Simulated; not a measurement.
```xyz
8
Lattice="11.4081 0.0000 -0.2897 0.0000 4.1249 0.0000 -1.6587 0.0000 5.7317" Properties=species:S:1:pos:R:3 pbc="T T T"
In    4.3342    2.0625    0.1909
In   10.0382    0.0000    0.0461
In   -0.2888    0.0000    5.3960
In    5.4152    2.0625    5.2511
Se    0.7440    2.0625    4.0061
Se    6.4480    0.0000    3.8612
Se    3.3014    0.0000    1.5808
Se    9.0054    2.0625    1.4360
```

Space group C2/m; started from the InSe prototype; changed on purpose from its base cell (volume × 1.040).

Theory: DFT PBE, scalar-relativistic, plane waves, PAW.

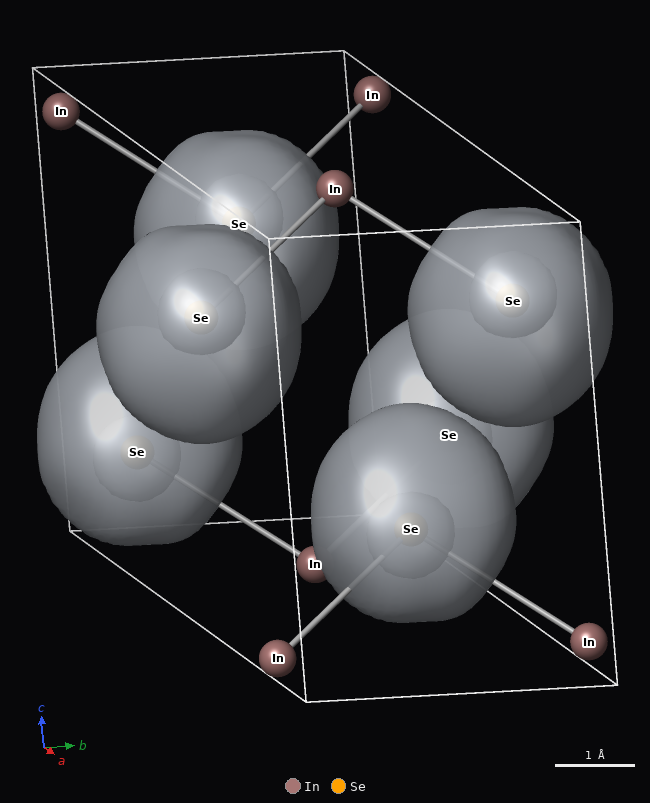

InSe. Isosurface of the ELF at 0.65 (grey), seen slightly off an axis. Core shells and regions of very low density are left out. Sticks mark near contacts.

### Describe the localisation domains.

The surface consists of four regions wrapped around Se (the valence shell of each), counted in one cell of 8 atoms. Regions shared between cells count once. Along the contacts the grid gives the following. In–Se (2.69 Å): the ELF is about 0.50 at the midpoint. In–In (2.82 Å): the ELF reaches about 0.60 near the midpoint.

### Does the calculation give a band gap?

It is gapped, with a Kohn–Sham gap of 1.1 eV on the k-point mesh (the band edges may lie off the mesh, which would make the gap smaller).

The PBE fixed-volume relaxation behind this (4 atoms in its input) took 1.9 min of wall time on 2 threads of Arm Neoverse V2, with a peak memory of 0.87 GiB. Command: `dft run input.yaml --threads 2 --pin off --max-ram 2662MiB --backend cpu --events-out ev --progress --plain --runs-dir out`. The host was shared, and the program was a development build.
